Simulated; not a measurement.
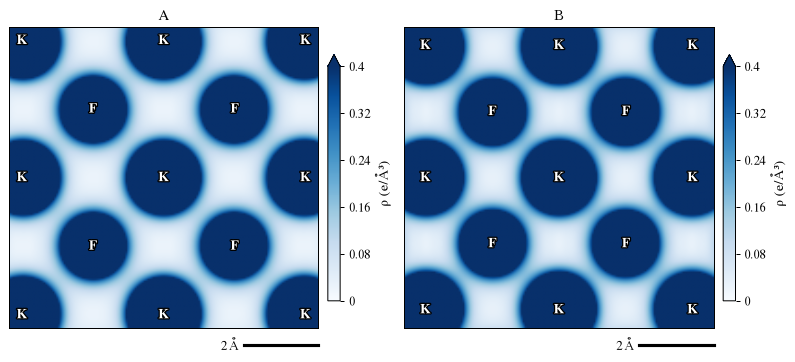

KF. The valence electron density of two cells that differ in size and shape, on the (011) plane of each (indices in the axes of the calculation cell), at one length scale and on one colour scale: A has 18.6 Å³ an atom and B 16.1.

Theory: DFT LDA, scalar-relativistic, plane waves, PAW.

The larger cell:

```
K F
1.0
     0.08567    2.69235    2.69235
     2.69235    0.08567    2.69235
     2.69235    2.69235    0.08567
K F
1 1
Direct
  0.00000 0.00000 0.00000
  0.50000 0.50000 0.50000
```

The smaller cell: a = 3.591 Å, b = 3.591 Å, c = 3.591 Å, α = 59.29°, β = 59.29°, γ = 59.29°.

Q: What changes from the larger cell to the smaller?

A: From the larger cell to the smaller, the shortest K–F contact goes from 2.65 to 2.53 Å, and the density at its midpoint from 0.13 to 0.18 e/Å³; the pressure goes from −2.8 to 3.4 GPa; the Kohn–Sham gap goes from 5.9 eV to 6.7 eV.

Timing: two timed runs behind this (LDA single point; inputs of 2 atoms) needed 2.1 s of wall time each, on one thread of Arm Neoverse V2. The hosts were shared, and the program was a development build.
